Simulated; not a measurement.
## Geometry relaxation of Ta3N5 (part 1 of 3)

The run: geometry relaxation of Ta3N5 (Cmcm, 16 atoms in the cell). Method and program: DFT, LDA, plane waves, PAW, no spin polarisation.

The structure derives from an entry of the Crystallography Open Database. The geometry comes from this level: PBE. Figures and captions count atoms from 1; the log counts them from 0 in places.

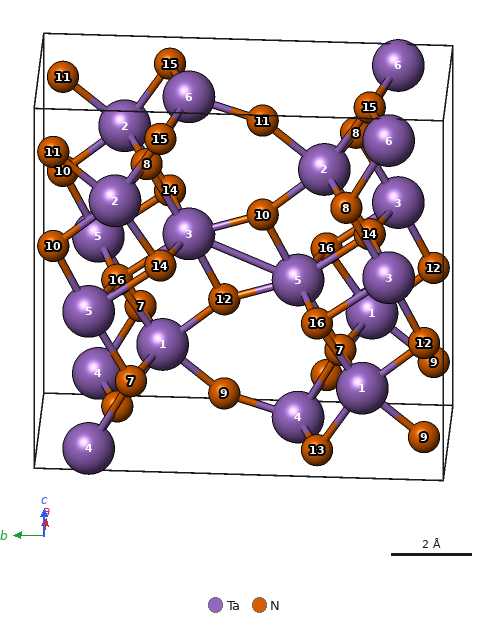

*The input geometry (ball-and-stick view of the cell 2 times as large as that of the calculation, set on its symmetry axes, seen at an oblique angle; atoms are numbered from 1 in the order of the input).*

**Key numbers**

```csv
quantity,value
outcome,converged
space group (tolerance 0.01 Å),Cmcm (63)
electrons treated,128
free energy,−61852.9530 eV
Fermi energy,12.561 eV
pressure,0.00 GPa
final volume,199.02 Å³
largest force (length of the vector) at the end,0.001 eV/Å
final cell,"a = 5.430 Å, b = 5.430 Å, c = 10.176 Å, α = 90.00°, β = 90.00°, γ = 138.45°"
hardware,"8 threads of AMD EPYC (Zen 5), 32 GiB of memory available, shared host"
wall time,11 s (CPU time 83 s)
peak memory,1.2 GiB
```

**Notes**

Spin–orbit coupling is left out, which matters for Ta.

**Input file**
```yaml
crystal:
  lattice:
    - [1.9506736059, -5.1525375004, 0.0]
    - [1.9506736059, 5.1525375004, 0.0]
    - [0.0, 0.0, 10.3405441399]
  atoms:
    - { symbol: Ta, position: [0.8022747078, 0.1977252922, 0.25] }
    - { symbol: Ta, position: [0.1977252922, 0.8022747078, 0.75] }
    - { symbol: Ta, position: [0.8666234382, 0.1333765618, 0.5595117771] }
    - { symbol: Ta, position: [0.1333765618, 0.8666234382, 0.0595117771] }
    - { symbol: Ta, position: [0.1333765618, 0.8666234382, 0.4404882229] }
    - { symbol: Ta, position: [0.8666234382, 0.1333765618, 0.9404882229] }
    - { symbol: "N", position: [0.236747527, 0.763252473, 0.25] }
    - { symbol: "N", position: [0.763252473, 0.236747527, 0.75] }
    - { symbol: "N", position: [0.9530649176, 0.0469350824, 0.1192404886] }
    - { symbol: "N", position: [0.0469350824, 0.9530649176, 0.6192404886] }
    - { symbol: "N", position: [0.0469350824, 0.9530649176, 0.8807595114] }
    - { symbol: "N", position: [0.9530649176, 0.0469350824, 0.3807595114] }
    - { symbol: "N", position: [0.6914246063, 0.3085753937, 0.0739309116] }
    - { symbol: "N", position: [0.3085753937, 0.6914246063, 0.5739309116] }
    - { symbol: "N", position: [0.3085753937, 0.6914246063, 0.9260690884] }
    - { symbol: "N", position: [0.6914246063, 0.3085753937, 0.4260690884] }
kpoints:
  mp_grid: { grid: [6, 6, 2] }
hamiltonian:
  xc: lda
scf:
  occupations: { method: fermi_dirac, width: 0.02 }
relax:
  f_tol: 0.005
  cell: {}
```

Launched with:
```bash
dft run input.yaml --threads 8 --pin off --max-ram 20275MiB --backend cpu --events-out ev --progress --plain --runs-dir out
```

**Output**
```
Engine: dft, x86_64-unknown-linux-gnu
Pseudopotentials: kind: paw
Pseudopotential: Ta, paw, valence charge 13, recommended cutoff 420 eV (normal), Ta.paw
Pseudopotential: N, paw, valence charge 5, recommended cutoff 420 eV (normal), N.paw
Functional definition: SPW92
  exchange = slater_x
  correlation = pw_c
Crystal: 16 atoms, lattice volume = 207.864 Å³
Basis set: ecut = 420 eV, 4117 PW (Γ)
Bands: 80, of which v1, the nominal top of the filled ones, is band 64 counted from 1 (63 counted from 0)
Symmetry: 8 space group operations
Space group: Cmcm (ITA 63), of the structure as read, at distance tolerance 5.9e-5 Å
k-points: 26 of 72
Non-local potential: Ta, projectors of the file, l = 0: 3, l = 1: 2, l = 2: 2, l = 3: 1
Non-local potential: N, projectors of the file, l = 0: 2, l = 1: 2, l = 2: 1
PAW form: soft (Blöchl's): semilocal exchange-correlation on the pseudo side does not see the compensation charge
PAW frozen core: Ta, regenerated for the run's functional, and the local potential with it (the file was generated under x = pbe(κ = 0.804, μ = 0.2195149727645171), c = pbe(β = 0.06672455060314922))
PAW frozen core: N, regenerated for the run's functional, and the local potential with it (the file was generated under x = pbe(κ = 0.804, μ = 0.2195149727645171), c = pbe(β = 0.06672455060314922))
PAW one-centre angular grid: Ta, 590 points (default); XC on 64 Gauss nodes
PAW one-centre angular grid: N, 110 points (default); XC on 64 Gauss nodes
Initial density: superposition of atomic densities (neutral atoms: chi_scale 0, normalization atom), corrected by the library's trained network
Initial wavefunctions: pseudopotential atomic-orbital guess
Functional: x = slater, c = lda
SCF iter   1: F=—  HF=-61852.715993 eV  |F-HF|=—  |Δ(HF+E_count)|=         —  Δρ=1.27e-2  dr2=3.29e-1  ethr=1.77e-3  ⟨swp⟩=7.1  Hψ=7847  notcnv=0  defer=68
preconditioner: auto → Resta (q_TF=auto, 2.516 Å⁻¹)  ε∞=7.6  [insulator: Δε(μ)=1.026 eV  Ē_g=8.966 eV  σ=0.020 eV  W_gap=1.00  n_scr=68 (ndim 8)  ℏωp=23.0 eV  f_vac=0.063  D(μ)=0.00/eV (n_scr^D=0)  ε∞_Penn≈7.6]
SCF iter   2: F=—  HF=-61852.645402 eV  |F-HF|=—  |Δ(HF+E_count)|=   7.06e-2  Δρ=4.56e-3  dr2=2.12e-2  ethr=2.57e-4  ⟨swp⟩=2.0  Hψ=3390  notcnv=0  defer=255
SCF iter   3: F=—  HF=-61852.641204 eV  |F-HF|=—  |Δ(HF+E_count)|=   4.20e-3  Δρ=2.38e-3  dr2=6.91e-3  ethr=1.66e-5  ⟨swp⟩=2.0  Hψ=2833  notcnv=0  defer=256
SCF iter   4: F=—  HF=-61852.639884 eV  |F-HF|=—  |Δ(HF+E_count)|=   1.32e-3  Δρ=1.10e-3  dr2=2.11e-3  ethr=5.40e-6  ⟨swp⟩=2.4  Hψ=2680  notcnv=0  defer=256
SCF iter   5: F=—  HF=-61852.639431 eV  |F-HF|=—  |Δ(HF+E_count)|=   4.53e-4  Δρ=2.53e-4  dr2=1.70e-4  ethr=1.65e-6  ⟨swp⟩=2.0  Hψ=2463  notcnv=0  defer=256
SCF iter   6: F=—  HF=-61852.639415 eV  |F-HF|=—  |Δ(HF+E_count)|=   1.59e-5  Δρ=5.12e-5  dr2=1.45e-5  ethr=1.32e-7  ⟨swp⟩=2.0  Hψ=2701  notcnv=0  defer=256
SCF iter   7: F=—  HF=-61852.639334 eV  |F-HF|=—  |Δ(HF+E_count)|=   8.07e-5  Δρ=1.92e-5  dr2=1.39e-6  ethr=1.14e-8  ⟨swp⟩=2.0  Hψ=2585  notcnv=0  defer=256
SCF iter   8: F=—  HF=-61852.639335 eV  |F-HF|=—  |Δ(HF+E_count)|=   3.78e-7  Δρ=1.38e-5  dr2=4.67e-7  ethr=1.08e-9  ⟨swp⟩=2.0  Hψ=2859  notcnv=0  defer=256
SCF iter   9: F=-61852.639335 eV  HF=-61852.639335 eV  |F-HF|=2.61e-8  |Δ(HF+E_count)|=   4.13e-8  Δρ=5.09e-6  dr2=6.29e-8  ethr=7.81e-11  ⟨swp⟩=3.0  Hψ=7673  notcnv=0
SCF 1 converged in 9 iterations: F = -61852.639335 eV  dr2 = 6.29e-8
  greatest PAW one-centre occupation: 1.000 electrons in one spin orbital (limit 2), on the Ta atom at site 1 (counted from 0), in its partial waves of l = 0
relax step   1: F+E_penalty+E_count = -61852.63933479 eV  Δ(F+E_penalty+E_count) = +0.000e0 eV  max|allowed force component| = 2.010e-1 eV/Å  Δτ_max = 0.0000 Å  P = -10.968 GPa  Ω = 207.864 Å³  (9 SCF iters, dr2 threshold 1.00e-7 eV, accepted)
Crystal: 16 atoms, lattice volume = 196.263 Å³
Basis set: ecut = 420 eV, 3803 PW (Γ)
Initial density: handed on by an earlier stage of this run
Initial wavefunctions: those handed on with the density
iter 1 solved again at ethr=2.31e-4 eV; its pass at ethr=3.10e-3 eV (dr2=2.96e-1 eV) is discarded
SCF iter   1: F=—  HF=-61853.043537 eV  |F-HF|=—  |Δ(HF+E_count)|=         —  Δρ=1.25e-2  dr2=3.10e-1  ethr=2.31e-4  ⟨swp⟩=3.2  Hψ=8802  notcnv=0  defer=6
preconditioner: auto → Resta (q_TF=auto, 2.541 Å⁻¹)  ε∞=7.2  [insulator: Δε(μ)=1.273 eV  Ē_g=9.486 eV  σ=0.020 eV  W_gap=1.00  n_scr=48 (ndim 8)  ℏωp=23.7 eV  f_vac=0.044  D(μ)=0.00/eV (n_scr^D=0)  ε∞_Penn≈7.2]
SCF iter   2: F=—  HF=-61852.966732 eV  |F-HF|=—  |Δ(HF+E_count)|=   7.68e-2  Δρ=3.65e-3  dr2=4.04e-2  ethr=2.31e-4  ⟨swp⟩=2.2  Hψ=3548  notcnv=0
SCF iter   3: F=—  HF=-61852.957575 eV  |F-HF|=—  |Δ(HF+E_count)|=   9.16e-3  Δρ=2.01e-3  dr2=1.45e-2  ethr=3.15e-5  ⟨swp⟩=2.5  Hψ=3170  notcnv=0
SCF iter   4: F=—  HF=-61852.952470 eV  |F-HF|=—  |Δ(HF+E_count)|=   5.11e-3  Δρ=5.39e-4  dr2=9.58e-4  ethr=1.14e-5  ⟨swp⟩=2.0  Hψ=3488  notcnv=0
SCF iter   5: F=—  HF=-61852.952436 eV  |F-HF|=—  |Δ(HF+E_count)|=   3.41e-5  Δρ=4.78e-4  dr2=5.17e-4  ethr=7.48e-7  ⟨swp⟩=2.0  Hψ=3110  notcnv=0
SCF iter   6: F=—  HF=-61852.952358 eV  |F-HF|=—  |Δ(HF+E_count)|=   7.75e-5  Δρ=7.93e-5  dr2=1.69e-5  ethr=4.04e-7  ⟨swp⟩=2.0  Hψ=3009  notcnv=0
SCF iter   7: F=-61852.952365 eV  HF=-61852.952365 eV  |F-HF|=2.95e-8  |Δ(HF+E_count)|=   6.26e-6  Δρ=2.13e-5  dr2=1.30e-6  ethr=1.25e-9  ⟨swp⟩=3.7  Hψ=8382  notcnv=0
SCF 2 converged in 7 iterations: F = -61852.952365 eV  dr2 = 1.30e-6
relax step   2: F+E_penalty+E_count = -61852.95236459 eV  Δ(F+E_penalty+E_count) = -3.130e-1 eV  max|allowed force component| = 6.234e-2 eV/Å  Δτ_max = 0.0206 Å  P = +4.034 GPa  Ω = 196.263 Å³  energy of the carried Pulay correction = +4.375e-2 eV  (7 SCF iters, dr2 threshold 1.60e-6 eV, accepted)
Crystal: 16 atoms, lattice volume = 199.369 Å³
Basis set: ecut = 420 eV, 3897 PW (Γ)
iter 1 solved again at ethr=1.53e-5 eV; its pass at ethr=3.10e-3 eV (dr2=1.96e-2 eV) is discarded
SCF iter   1: F=—  HF=-61852.984196 eV  |F-HF|=—  |Δ(HF+E_count)|=         —  Δρ=3.30e-3  dr2=2.11e-2  ethr=1.53e-5  ⟨swp⟩=4.0  Hψ=9159  notcnv=0  defer=6
preconditioner: auto → Resta (q_TF=auto, 2.534 Å⁻¹)  ε∞=7.4  [insulator: Δε(μ)=1.105 eV  Ē_g=9.317 eV  σ=0.020 eV  W_gap=1.00  n_scr=48 (ndim 8)  ℏωp=23.5 eV  f_vac=0.058  D(μ)=0.00/eV (n_scr^D=0)  ε∞_Penn≈7.4]
SCF iter   2: F=—  HF=-61852.979114 eV  |F-HF|=—  |Δ(HF+E_count)|=   5.08e-3  Δρ=1.11e-3  dr2=3.05e-3  ethr=1.53e-5  ⟨swp⟩=2.0  Hψ=3535  notcnv=0
SCF iter   3: F=—  HF=-61852.978449 eV  |F-HF|=—  |Δ(HF+E_count)|=   6.65e-4  Δρ=6.05e-4  dr2=1.09e-3  ethr=2.38e-6  ⟨swp⟩=2.6  Hψ=2879  notcnv=0
SCF iter   4: F=—  HF=-61852.978010 eV  |F-HF|=—  |Δ(HF+E_count)|=   4.39e-4  Δρ=1.39e-4  dr2=6.79e-5  ethr=8.49e-7  ⟨swp⟩=2.0  Hψ=3007  notcnv=0
SCF iter   5: F=—  HF=-61852.978016 eV  |F-HF|=—  |Δ(HF+E_count)|=   5.52e-6  Δρ=1.32e-4  dr2=4.01e-5  ethr=5.30e-8  ⟨swp⟩=2.0  Hψ=3109  notcnv=0
SCF iter   6: F=-61852.978010 eV  HF=-61852.978010 eV  |F-HF|=1.59e-7  |Δ(HF+E_count)|=   6.24e-6  Δρ=2.35e-5  dr2=1.51e-6  ethr=1.25e-9  ⟨swp⟩=4.0  Hψ=8947  notcnv=0
SCF 3 converged in 6 iterations: F = -61852.978010 eV  dr2 = 1.51e-6
relax step   3: F+E_penalty+E_count = -61852.97800994 eV  Δ(F+E_penalty+E_count) = -2.565e-2 eV  max|allowed force component| = 3.663e-2 eV/Å  Δτ_max = 0.0114 Å  P = -0.220 GPa  Ω = 199.369 Å³  energy of the carried Pulay correction = +3.180e-2 eV  (6 SCF iters, dr2 threshold 1.60e-6 eV, accepted)
Crystal: 16 atoms, lattice volume = 199.250 Å³
Basis set: ecut = 420 eV, 3901 PW (Γ)
iter 1 solved again at ethr=2.45e-7 eV; its pass at ethr=3.10e-3 eV (dr2=3.14e-4 eV) is discarded
SCF iter   1: F=—  HF=-61852.979354 eV  |F-HF|=—  |Δ(HF+E_count)|=         —  Δρ=5.00e-4  dr2=2.31e-4  ethr=2.45e-7  ⟨swp⟩=3.0  Hψ=9341  notcnv=0
preconditioner: auto → Resta (q_TF=auto, 2.534 Å⁻¹)  ε∞=7.4  [insulator: Δε(μ)=1.154 eV  Ē_g=9.333 eV  σ=0.020 eV  W_gap=1.00  n_scr=48 (ndim 8)  ℏωp=23.5 eV  f_vac=0.055  D(μ)=0.00/eV (n_scr^D=0)  ε∞_Penn≈7.4]
SCF iter   2: F=—  HF=-61852.979317 eV  |F-HF|=—  |Δ(HF+E_count)|=   3.66e-5  Δρ=2.72e-4  dr2=7.23e-5  ethr=1.81e-7  ⟨swp⟩=1.0  Hψ=2080  notcnv=0
SCF iter   3: F=—  HF=-61852.979304 eV  |F-HF|=—  |Δ(HF+E_count)|=   1.29e-5  Δρ=5.46e-5  dr2=6.77e-6  ethr=5.65e-8  ⟨swp⟩=2.0  Hψ=2858  notcnv=0
SCF iter   4: F=-61852.979303 eV  HF=-61852.979303 eV  |F-HF|=1.85e-7  |Δ(HF+E_count)|=   1.06e-6  Δρ=1.82e-5  dr2=5.90e-7  ethr=7.66e-10  ⟨swp⟩=3.4  Hψ=8192  notcnv=0
SCF 4 converged in 4 iterations: F = -61852.979303 eV  dr2 = 5.90e-7
relax step   4: F+E_penalty+E_count = -61852.97930303 eV  Δ(F+E_penalty+E_count) = -1.293e-3 eV  max|allowed force component| = 2.132e-2 eV/Å  Δτ_max = 0.0045 Å  P = -0.113 GPa  Ω = 199.250 Å³  energy of the carried Pulay correction = +3.225e-2 eV  (4 SCF iters, dr2 threshold 9.81e-7 eV, accepted)
Crystal: 16 atoms, lattice volume = 199.169 Å³
Basis set: ecut = 420 eV, 3905 PW (Γ)
iter 1 solved again at ethr=1.57e-7 eV; its pass at ethr=3.10e-3 eV (dr2=2.00e-4 eV) is discarded
SCF iter   1: F=—  HF=-61852.979836 eV  |F-HF|=—  |Δ(HF+E_count)|=         —  Δρ=3.66e-4  dr2=2.00e-4  ethr=1.57e-7  ⟨swp⟩=2.9  Hψ=7749  notcnv=0
preconditioner: auto → Resta (q_TF=auto, 2.534 Å⁻¹)  ε∞=7.4  [insulator: Δε(μ)=1.150 eV  Ē_g=9.336 eV  σ=0.020 eV  W_gap=1.00  n_scr=48 (ndim 8)  ℏωp=23.5 eV  f_vac=0.055  D(μ)=0.00/eV (n_scr^D=0)  ε∞_Penn≈7.4]
SCF iter   2: F=—  HF=-61852.979787 eV  |F-HF|=—  |Δ(HF+E_count)|=   4.90e-5  Δρ=1.67e-4  dr2=4.03e-5  ethr=1.57e-7  ⟨swp⟩=2.0  Hψ=2940  notcnv=0
SCF iter   3: F=—  HF=-61852.979777 eV  |F-HF|=—  |Δ(HF+E_count)|=   1.07e-5  Δρ=7.00e-5  dr2=8.60e-6  ethr=3.15e-8  ⟨swp⟩=2.0  Hψ=2771  notcnv=0
SCF iter   4: F=—  HF=-61852.979774 eV  |F-HF|=—  |Δ(HF+E_count)|=   2.45e-6  Δρ=1.37e-5  dr2=5.48e-7  ethr=6.72e-9  ⟨swp⟩=2.0  Hψ=3026  notcnv=0
SCF iter   5: F=-61852.979774 eV  HF=-61852.979774 eV  |F-HF|=2.87e-8  |Δ(HF+E_count)|=   8.45e-8  Δρ=5.13e-6  dr2=7.13e-8  ethr=2.09e-10  ⟨swp⟩=5.0  Hψ=6658  notcnv=0
SCF 5 converged in 5 iterations: F = -61852.979774 eV  dr2 = 7.13e-8
relax step   5: F+E_penalty+E_count = -61852.97977421 eV  Δ(F+E_penalty+E_count) = -4.712e-4 eV  max|allowed force component| = 3.309e-2 eV/Å  Δτ_max = 0.0029 Å  P = +0.008 GPa  Ω = 199.169 Å³  energy of the carried Pulay correction = +3.256e-2 eV  (5 SCF iters, dr2 threshold 2.67e-7 eV, accepted)
Crystal: 16 atoms, lattice volume = 199.174 Å³
iter 1 solved again at ethr=5.94e-8 eV; its pass at ethr=3.10e-3 eV (dr2=7.61e-5 eV) is discarded
SCF iter   1: F=—  HF=-61852.979953 eV  |F-HF|=—  |Δ(HF+E_count)|=         —  Δρ=2.28e-4  dr2=7.25e-5  ethr=5.94e-8  ⟨swp⟩=2.3  Hψ=6593  notcnv=0
preconditioner: auto → Resta (q_TF=auto, 2.534 Å⁻¹)  ε∞=7.4  [insulator: Δε(μ)=1.144 eV  Ē_g=9.335 eV  σ=0.020 eV  W_gap=1.00  n_scr=48 (ndim 8)  ℏωp=23.5 eV  f_vac=0.055  D(μ)=0.00/eV (n_scr^D=0)  ε∞_Penn≈7.4]
SCF iter   2: F=—  HF=-61852.979934 eV  |F-HF|=—  |Δ(HF+E_count)|=   1.90e-5  Δρ=9.35e-5  dr2=1.01e-5  ethr=5.67e-8  ⟨swp⟩=2.0  Hψ=2961  notcnv=0
SCF iter   3: F=—  HF=-61852.979856 eV  |F-HF|=—  |Δ(HF+E_count)|=   7.85e-5  Δρ=4.65e-5  dr2=2.27e-6  ethr=7.90e-9  ⟨swp⟩=2.5  Hψ=2742  notcnv=0
SCF iter   4: F=—  HF=-61852.979855 eV  |F-HF|=—  |Δ(HF+E_count)|=   5.75e-7  Δρ=6.91e-6  dr2=1.47e-7  ethr=1.78e-9  ⟨swp⟩=2.3  Hψ=3151  notcnv=0
SCF iter   5: F=-61852.979855 eV  HF=-61852.979855 eV  |F-HF|=1.95e-8  |Δ(HF+E_count)|=   1.62e-8  Δρ=3.26e-6  dr2=3.03e-8  ethr=5.35e-11  ⟨swp⟩=5.0  Hψ=6755  notcnv=0
SCF 6 converged in 5 iterations: F = -61852.979855 eV  dr2 = 3.03e-8
```
